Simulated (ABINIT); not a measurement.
# Run report: TiSi, single-point calculation

- system: TiSi (Amm2, 2 atoms in the cell)
- method: Kohn-Sham DFT of a periodic cell, PBEsol, PseudoDojo NC SR PBEsol v0.4.1 standard, no spin polarisation (ABINIT 10.8.3)

The structure derives from a Materials Project entry.

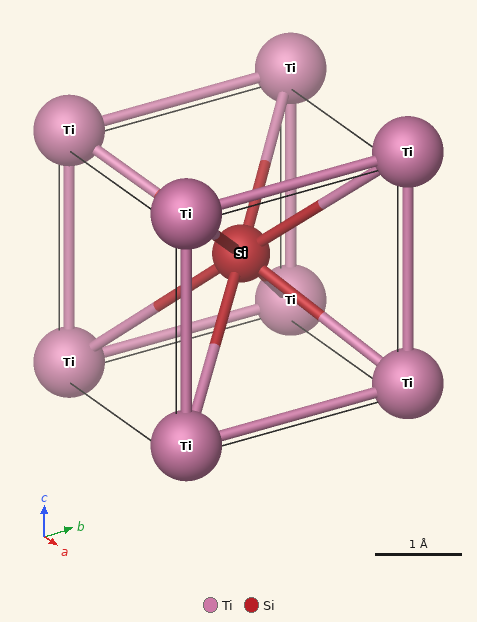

**Figure 1.** The structure as given in the input (ball-and-stick view of the cell of the calculation, seen slightly off an axis). An atom can appear more than once, as a periodic image.

## The input
```
# Pseudopotentials
pp_dirpath "./"
pseudos "Ti.upf, Si.upf"

# Structure
acell 3*1.0
rprim
     7.1789731714     0.0000000000     0.0000000000
     0.0000000000     3.4141625202     4.0430331388
     0.0000000000    -3.4141625202     4.0430331388
ntypat 2
znucl 22 14
natom 2
typat 1 2
xcart
     0.0000000000     0.0000000000     0.1918515402
     1.8994745000     0.0000000000     2.3819441028 Angstrom
chkprim 0
chksymtnons 0
tolsym 1.0e-6

# Plane-wave basis
ecut 38.0

# k points
kptopt 1
ngkpt 5 8 8
nshiftk 1
shiftk 0.0 0.0 0.0

# Exchange and correlation
ixc -116133

# Bands and occupations
nband 12
occopt 3
tsmear 0.00183747

# SCF cycle
nstep 100
tolvrs 1.0e-10

# Output
iomode 3
prtwf 0
prtden 0
prteig 0
prtebands 0
enunit 2
```

Run on 4 threads of Arm Neoverse V2, 24 GiB of memory available, shared host.

Command:
```bash
mpirun --bind-to none -np 4 abinit run.abi > log 2>&1
```

## Output
```
.Version 10.8.3 of ABINIT
 Symmetries : space group Am m 2 (# 38); Bravais oC (1-face-center ortho.)
================================================================================
 Values of the parameters that define the memory need of the present run
     intxc =       0    ionmov =       0      iscf =       7    lmnmax =       6
     lnmax =       6     mgfft =      40  mpssoang =       3    mqgrid =    3001
     natom =       2  nloc_mem =       1    nspden =       1   nspinor =       1
    nsppol =       1      nsym =       4    n1xccc =    2501    ntypat =       2
    occopt =       3   xclevel =       2
       mpw =        2240          nfft =       36000          nkpt =          63
================================================================================
================================================================================

--------------------------------------------------------------------------------
------------- Echo of variables that govern the present computation ------------
--------------------------------------------------------------------------------
 -outvars: echo values of preprocessed input variables --------
            acell      1.0000000000E+00  1.0000000000E+00  1.0000000000E+00 Bohr
              amu      4.78800000E+01  2.80855000E+01
          chkprim           0
      chksymtnons           0
             ecut      3.80000000E+01 Hartree
           enunit           2
                       outvar_i_n : Printing only first  50 k-points.
              ixc     -116133
                       outvar_i_n : Printing only first  50 k-points.
         kptrlatt        5    0    0      0    8    0      0    0    8
          kptrlen      3.58948659E+01
            natom           2
            nband          12
            ngfft          40      30      30
             nkpt          63
            nstep         100
             nsym           4
           ntypat           2
                       prtocc : prtvol=0, do not print more k-points.
           occopt           3
           prtden           0
        prtebands           0
           prteig           0
            prtwf           0
            rprim      7.1789731714E+00  0.0000000000E+00  0.0000000000E+00
                       0.0000000000E+00  3.4141625202E+00  4.0430331388E+00
                       0.0000000000E+00 -3.4141625202E+00  4.0430331388E+00
          spgroup          38
           tolsym      1.00000000E-06
           tolvrs      1.00000000E-10
           tsmear      1.83747000E-03 Hartree
            typat      1  2
                       outvars : Printing only first  50 k-points.
           xangst      0.0000000000E+00  4.3817423975E-18  1.9185154020E-01
                       1.8994744987E+00  1.5983592515E-17  2.3819441028E+00
            xcart      0.0000000000E+00  8.2802930856E-18  3.6254686781E-01
                       3.5894865857E+00  3.0204612362E-17  4.5012220015E+00
             xred      0.0000000000E+00  4.4836000023E-02  4.4836000023E-02
                       5.0000000000E-01  5.5666400039E-01  5.5666400039E-01
            znucl       22.00000   14.00000

================================================================================

 chkinp: Checking input parameters for consistency.

================================================================================
== DATASET  1 ==================================================================

--- !DatasetInfo
iteration_state: {dtset: 1, }
dimensions: {natom: 2, nkpt: 63, mband: 12, nsppol: 1, nspinor: 1, nspden: 1, mpw: 2240, }
cutoff_energies: {ecut:  38.0, pawecutdg:  -1.0, }
electrons: {nelect:   1.60000000E+01, charge:   0.00000000E+00, occopt:   3.00000000E+00, tsmear:   1.83747000E-03, }
meta: {optdriver: 0, ionmov: 0, optcell: 0, iscf: 7, paral_kgb: 0, }
...

 Real(R)+Recip(G) space primitive vectors, cartesian coordinates (Bohr,Bohr^-1):
 R(1)=  7.1789732  0.0000000  0.0000000  G(1)=  0.1392957  0.0000000  0.0000000
 R(2)=  0.0000000  3.4141625  4.0430331  G(2)=  0.0000000  0.1464488  0.1236695
 R(3)=  0.0000000 -3.4141625  4.0430331  G(3)=  0.0000000 -0.1464488  0.1236695
 Unit cell volume ucvol=  1.9819095E+02 bohr^3
 Angles (23,13,12)=  8.03592231E+01  9.00000000E+01  9.00000000E+01 degrees

 getcut: wavevector=  0.0000  0.0000  0.0000  ngfft=  40  30  30
         ecut(hartree)=     38.000   => boxcut(ratio)=   2.00789

--- Pseudopotential description ------------------------------------------------
- pspini: atom type   1  psp file is ./Ti.upf
12 -116133 2 -1 1586                          pspcod,pspxc,lmax,lloc,mmax
     nproj     2     2     2

- pspini: atom type   2  psp file is ./Si.upf
12 -116133 2 -1 1510                          pspcod,pspxc,lmax,lloc,mmax
     nproj     2     2     2

   3.62142215E+02                                ecore*ucvol(ha*bohr**3)
--------------------------------------------------------------------------------

================================================================================

--- !BeginCycle
iteration_state: {dtset: 1, }
solver: {iscf: 7, nstep: 100, nline: 4, wfoptalg: 0, }
tolerances: {tolvrs: 1.00E-10, }
...

     iter   Etot(hartree)      deltaE(h)  residm     vres2
 ETOT  1  -63.499897416379    -6.350E+01 1.484E-01 5.005E+01
 ETOT  2  -63.499258539989     6.389E-04 3.034E-01 3.588E+02
 ETOT  3  -63.573771427347    -7.451E-02 1.339E-02 1.592E+01
 ETOT  4  -63.577212348590    -3.441E-03 7.207E-03 3.124E-02
 ETOT  5  -63.577229713026    -1.736E-05 2.827E-03 3.135E-04
 ETOT  6  -63.577230373159    -6.601E-07 5.153E-03 6.296E-04
 ETOT  7  -63.577230604303    -2.311E-07 2.542E-03 1.414E-06
 ETOT  8  -63.577230625068    -2.077E-08 4.893E-03 3.937E-07
 ETOT  9  -63.577230629745    -4.676E-09 1.477E-03 4.975E-08
 ETOT 10  -63.577230630885    -1.140E-09 2.540E-03 6.128E-09
 ETOT 11  -63.577230631175    -2.909E-10 5.790E-04 1.803E-11

 At SCF step   11       vres2   =  1.80E-11 < tolvrs=  1.00E-10 =>converged.

 Cartesian components of stress tensor (hartree/bohr^3)
  sigma(1 1)=  1.42040582E-04  sigma(3 2)=  0.00000000E+00
  sigma(2 2)=  1.01445803E-04  sigma(3 1)=  0.00000000E+00
  sigma(3 3)=  2.10727792E-04  sigma(2 1)=  0.00000000E+00

--- !ResultsGS
iteration_state: {dtset: 1, }
comment   : Summary of ground state results
lattice_vectors:
- [  7.1789732,   0.0000000,   0.0000000, ]
- [  0.0000000,   3.4141625,   4.0430331, ]
- [  0.0000000,  -3.4141625,   4.0430331, ]
lattice_lengths: [   7.17897,    5.29175,    5.29175, ]
lattice_angles: [ 80.359,  90.000,  90.000, ] # degrees, (23, 13, 12)
lattice_volume:   1.9819095E+02
convergence: {deltae: -2.909E-10, res2:  1.803E-11, residm:  5.790E-04, diffor: null, }
etotal    :  -6.35772306E+01
entropy   :   0.00000000E+00
fermie    :   3.71010095E-01
cartesian_stress_tensor: # hartree/bohr^3
- [  1.42040582E-04,   0.00000000E+00,   0.00000000E+00, ]
- [  0.00000000E+00,   1.01445803E-04,   0.00000000E+00, ]
- [  0.00000000E+00,   0.00000000E+00,   2.10727792E-04, ]
pressure_GPa:  -4.4545E+00
xred      :
- [  0.0000E+00,   4.4836E-02,   4.4836E-02, Ti]
- [  5.0000E-01,   5.5666E-01,   5.5666E-01, Si]
cartesian_forces: # hartree/bohr
- [ -0.00000000E+00,  -1.72736441E-20,   8.01557406E-04, ]
- [ -0.00000000E+00,   1.72736441E-20,  -8.01557406E-04, ]
force_length_stats: {min:   8.01557406E-04, max:   8.01557406E-04, mean:   8.01557406E-04, }
...

 Integrated electronic density in atomic spheres:
 ------------------------------------------------
 Atom  Sphere_radius  Integrated_density
    1        2.00000          9.58539004
    2        2.00000          1.73798884
================================================================================

 ----iterations are completed or convergence reached----

 Mean square residual over all n,k,spin=   28.781E-07; max=  57.897E-05
 reduced coordinates (array xred) for    2 atoms
       0.000000000000      0.044836000023      0.044836000023
       0.500000000000      0.556664000391      0.556664000391
 rms dE/dt=  2.6460E-03; max dE/dt=  3.2407E-03; dE/dt below (all hartree)
    1       0.000000000000     -0.003240755967     -0.003240755967
    2       0.000000000000      0.003240690342      0.003240690342

 cartesian coordinates (angstrom) at end:
    1      0.00000000000000     0.00000000000000     0.19185154020000
    2      1.89947449870583     0.00000000000000     2.38194410280000

 cartesian forces (hartree/bohr) at end:
    1     -0.00000000000000    -0.00000000000000     0.00080155740576
    2     -0.00000000000000     0.00000000000000    -0.00080155740576
 frms,max,avg= 4.6277938E-04 8.0155741E-04   0.000E+00  0.000E+00  8.116E-09 h/b

 cartesian forces (eV/Angstrom) at end:
    1     -0.00000000000000    -0.00000000000000     0.04121773903309
    2     -0.00000000000000     0.00000000000000    -0.04121773903309
 frms,max,avg= 2.3797073E-02 4.1217739E-02   0.000E+00  0.000E+00  4.173E-07 e/A
 length scales=  1.000000000000  1.000000000000  1.000000000000 bohr
              =  0.529177210544  0.529177210544  0.529177210544 angstroms
 Fermi (or HOMO) energy (hartree) =   0.37101   Average Vxc (hartree)=  -0.43285
 Eigenvalues (hartree) for nkpt=  63  k points:
 kpt#   1, nband= 12, wtk=  0.00313, kpt=  0.0000  0.0000  0.0000 (reduced coord)
  -1.70346   -0.84047   -0.82531   -0.82218   -0.05717    0.28360    0.31274    0.33212
   0.43176    0.45724    0.47454    0.56009
      occupation numbers for kpt#   1
   2.00000    2.00000    2.00000    2.00000    2.00000    2.00000    2.00000    2.00000
   0.00000    0.00000    0.00000    0.00000
 prteigrs : prtvol=0 or 1, do not print more k-points.

 Fermi (or HOMO) energy (eV) =  10.09570   Average Vxc (eV)= -11.77840
 Eigenvalues (   eV  ) for nkpt=  63  k points:
 kpt#   1, nband= 12, wtk=  0.00313, kpt=  0.0000  0.0000  0.0000 (reduced coord)
 -46.35353  -22.87024  -22.45776  -22.37275   -1.55558    7.71713    8.51000    9.03738
  11.74875   12.44224   12.91277   15.24077
 prteigrs : prtvol=0 or 1, do not print more k-points.

--- !EnergyTerms
iteration_state     : {dtset: 1, }
comment             : Components of total free energy in Hartree
kinetic             :  2.51885658093440E+01
hartree             :  1.49708999841536E+01
xc                  : -1.02658357785515E+01
Ewald energy        : -4.49942790995379E+01
psp_core            :  1.82723891445204E+00
local_psp           : -5.13132655908307E+01
non_local_psp       :  1.00993438798061E+00
internal            : -6.35767413729900E+01
'-kT*entropy'       : -4.89258185490103E-04
total_energy        : -6.35772306311755E+01
total_energy_eV     : -1.73002457915473E+03
band_energy         : -6.59317934286197E+00
...

 Cartesian components of stress tensor (hartree/bohr^3)
  sigma(1 1)=  1.42040582E-04  sigma(3 2)=  0.00000000E+00
  sigma(2 2)=  1.01445803E-04  sigma(3 1)=  0.00000000E+00
  sigma(3 3)=  2.10727792E-04  sigma(2 1)=  0.00000000E+00

-Cartesian components of stress tensor (GPa)         [Pressure= -4.4545E+00 GPa]
- sigma(1 1)=  4.17897820E+00  sigma(3 2)=  0.00000000E+00
- sigma(2 2)=  2.98463858E+00  sigma(3 1)=  0.00000000E+00
- sigma(3 3)=  6.19982569E+00  sigma(2 1)=  0.00000000E+00

== END DATASET(S) ==============================================================
================================================================================

 -outvars: echo values of variables after computation  --------
            acell      1.0000000000E+00  1.0000000000E+00  1.0000000000E+00 Bohr
           etotal     -6.3577230631E+01
            fcart     -0.0000000000E+00 -1.7273644111E-20  8.0155740576E-04
                      -0.0000000000E+00  1.7273644111E-20 -8.0155740576E-04
            rprim      7.1789731714E+00  0.0000000000E+00  0.0000000000E+00
                       0.0000000000E+00  3.4141625202E+00  4.0430331388E+00
                       0.0000000000E+00 -3.4141625202E+00  4.0430331388E+00
           strten      1.4204058195E-04  1.0144580336E-04  2.1072779197E-04
                       0.0000000000E+00  0.0000000000E+00  0.0000000000E+00
           xangst      0.0000000000E+00  4.3817423975E-18  1.9185154020E-01
                       1.8994744987E+00  1.5983592515E-17  2.3819441028E+00
             xred      0.0000000000E+00  4.4836000023E-02  4.4836000023E-02
                       5.0000000000E-01  5.5666400039E-01  5.5666400039E-01
 Calculation completed.
```

## Results in brief

- outcome: converged
- space group (tolerance 0.01 Å): Amm2 (38)
- electrons treated: 16
- free energy: −1730.0246 eV
- Fermi energy: 10.096 eV
- gap on the k-point mesh: none (metallic)
- pressure: −4.45 GPa
- largest force (length of the vector): 0.041 eV/Å
- wall time: 11 s (CPU time 45 s)
- peak memory: 0.24 GiB
